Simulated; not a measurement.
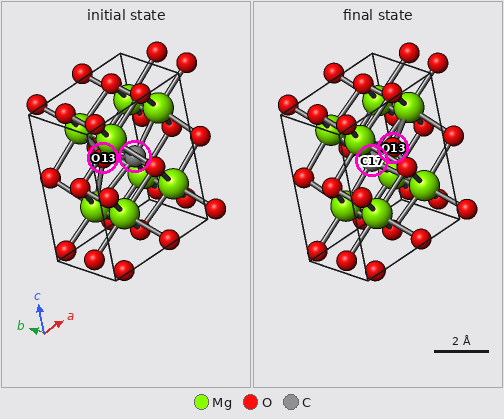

The two relaxed end points of a path for a defect cell of composition Mg8CO8 (17 atoms in the cell). Style: ball-and-stick. Shown: the reduced simulation cell (origin moved), slightly off an axis. The atoms that move most are ringed. Lengths and directions refer to the drawn axes. Bonds to atoms that aren't drawn are left out.

Computed with DFT PBEsol, scalar-relativistic, plane waves, PAW.

Input file:
```yaml
crystal:
  lattice:
    - [-4.2140464022, 0.0, 4.2140464022]
    - [-4.2140464022, -4.2140464022, 0.0]
    - [0.0, -4.2140464022, 4.2140464022]
  atoms:
    - { symbol: Mg, position: [0.018326935, 0.4878110613, 0.506666059] }
    - { symbol: Mg, position: [0.0155565863, -0.0049655416, 0.4950115348] }
    - { symbol: Mg, position: [0.0180814496, 0.487806144, -0.0122003974] }
    - { symbol: Mg, position: [0.0180460843, 0.00691173, -0.0121910631] }
    - { symbol: Mg, position: [0.4999224059, 0.4768933613, 0.5118918273] }
    - { symbol: Mg, position: [0.4999346339, 0.0118078607, 0.5119028985] }
    - { symbol: Mg, position: [0.4964627371, 0.5013937797, 0.0013478249] }
    - { symbol: Mg, position: [0.4999365141, 0.0118018384, -0.0230071766] }
    - { symbol: O, position: [0.2488356313, 0.7473140503, 0.2473377481] }
    - { symbol: O, position: [0.2487245186, 0.2572607221, 0.2473106877] }
    - { symbol: O, position: [0.2488000916, 0.7472926871, 0.7572077411] }
    - { symbol: O, position: [0.2540508276, 0.2488134567, 0.7488994587] }
    - { symbol: O, position: [0.5621637123, 0.8127610155, 0.312920974] }
    - { symbol: O, position: [0.7500634859, 0.2504605289, 0.2495619512] }
    - { symbol: O, position: [0.7500916385, 0.7496062746, 0.7504423247] }
    - { symbol: O, position: [0.7501091073, 0.2503937254, 0.7504380488] }
    - { symbol: C, position: [-0.1740091114, 0.7248308899, 0.2248678804] }
basis:
  ecutwfc: 420
  xc_grid: 2
kpoints:
  mp_grid: { grid: [2, 2, 2], shift: [0.0, 0.0, 0.0] }
hamiltonian:
  xc: pbesol
scf:
  occupations: { method: gaussian, width: 0.02 }
output:
  forces: true
neb:
  images: 3
  f_tol: 0.05
  max_iterations: 70
  order_check: false
  final_atoms:
    - { symbol: Mg, position: [0.0118018384, 0.4999365141, 0.511268824] }
    - { symbol: Mg, position: [-0.0049655416, 0.0155565863, 0.4943974205] }
    - { symbol: Mg, position: [0.0118078607, 0.4999346339, -0.023645393] }
    - { symbol: Mg, position: [0.00691173, 0.0180460843, -0.0127667512] }
    - { symbol: Mg, position: [0.4768933613, 0.4999224059, 0.5112924054] }
    - { symbol: Mg, position: [0.487806144, 0.0180814496, 0.5063128038] }
    - { symbol: Mg, position: [0.5013937797, 0.4964627371, 0.0007956583] }
    - { symbol: Mg, position: [0.4878110613, 0.018326935, -0.0128040554] }
    - { symbol: O, position: [0.2503937254, 0.7501091073, 0.2490591186] }
    - { symbol: O, position: [0.2572607221, 0.2487245186, 0.2467040716] }
    - { symbol: O, position: [0.2504605289, 0.7500634859, 0.749914034] }
    - { symbol: O, position: [0.2488134567, 0.2540508276, 0.748236257] }
    - { symbol: O, position: [0.8127610155, 0.5621637123, 0.3121542982] }
    - { symbol: O, position: [0.7472926871, 0.2488000916, 0.2466994803] }
    - { symbol: O, position: [0.7496062746, 0.7500916385, 0.7498597622] }
    - { symbol: O, position: [0.7473140503, 0.2488356313, 0.7565125703] }
    - { symbol: C, position: [-0.2751691101, 0.8259908886, 0.2243103411] }
```

Launched with:
```bash
dft run input.yaml --threads 4 --pin off --max-ram 10240MiB --backend cpu --events-out ev --progress --plain --runs-dir out
```

Predict the minimum-energy path and its barrier.

The barrier is about 0.66 eV in both directions, with image 2 at the top; the ends have the same energy. An O atom travels furthest, 1.49 Å from end to end, along [1 −1 0], on a path that bends up to 0.19 Å away from the straight line. At the highest image its nearest neighbour (C) is 1.25 Å away, against 1.28 Å at the start, and the surrounding atoms stand up to 0.31 Å off the mean of their end positions. The band is converged.

Energies of the converged images:

```csv
image,path (Å),E (eV)
0,0.00,0.000
1,0.51,0.334
2,1.02,0.656
3,1.53,0.334
4,2.04,0.000
```

The geometry at the top of the path:

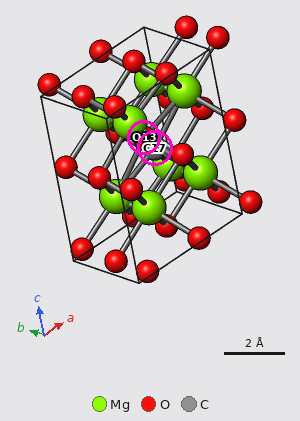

Limits of the set-up: the k-point mesh is coarse for a cell with partly filled bands; the periodic images lie only 6.0 Å apart, so the values are limited by the cell's size.

The run took 40 s on 4 threads of Intel(R) Xeon(R) Platinum 8375C CPU @ 2.90GHz (Ice Lake) (shared host), peak memory 0.81 GiB.
